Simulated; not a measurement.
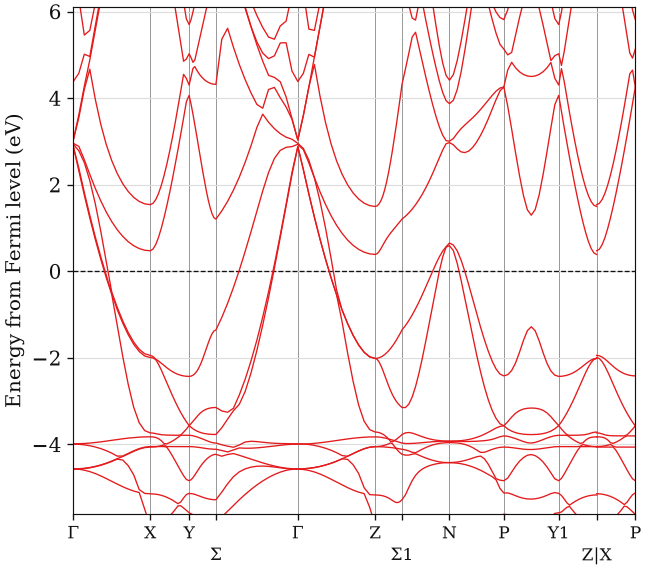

Band structure. Energies are counted from the Fermi level.

What lattice type does the k path imply?

Answer. A body-centred tetragonal lattice: the path Γ–X–Y–Σ–Γ–Z–Σ1–N–P–Y1–Z|X–P runs through the special points of its Brillouin zone.

System: CuAl$_{2}$, space group I4/mmm (No. 139), 3 atoms in the primitive cell.

```
Cu Al
1.0
    -2.03034    2.03034    2.85109
     2.03034   -2.03034    2.85109
     2.03034    2.03034   -2.85109
Cu Al
1 2
Direct
  0.50000 0.50000 0.00000
  0.25000 0.75000 0.50000
  0.75000 0.25000 0.50000
```

PBEsol, built-in PAW, no spin polarisation, no spin-orbit coupling, 9×9×9 k mesh, 420 eV cutoff, Fermi-Dirac smearing of 0.05 eV.

Metal, semiconductor or insulator?

Answer. A metal: 3 bands cross the Fermi level along this path.

On which lines of the path do bands cross the Fermi level?

Answer. Bands cross the Fermi level on Γ–X, Σ–Γ, Γ–Z, Σ1–N and N–P, and not on X–Y, Y–Σ, Z–Σ1, P–Y1, Y1–Z and X–P.

Which levels at P lie nearest to the Fermi level?

Answer. At P the nearest levels lie 2.42 eV below and 4.26 eV above the Fermi level.

The PAW data sets were made with another functional. The k mesh is thin for a metal, so its Fermi level is uncertain. The cell comes from a database of computed structures, and whether it is the stable form of this composition wasn't checked. In reduced coordinates of the cell that was run, X is (0, 0, 0.5), Y is (−0.254, 0.254, 0.5), Σ is (−0.377, 0.377, 0.377), Z is (0.5, 0.5, −0.5), Σ1 is (0.377, 0.623, −0.377), N is (0, 0.5, 0), P is (0.25, 0.25, 0.25) and Y1 is (0.5, 0.5, −0.254).

Cost: the PBEsol band structure behind this (3 atoms in its input) needed 4 s (wall time) on 2 threads of Arm Neoverse V2, with a peak memory of 0.36 GiB. The command was `dft run input.yaml --threads 2 --pin off --max-ram 5632MiB --backend cpu --events-out ev --progress --plain --runs-dir out`. The host was shared with other jobs. The program was a development build.
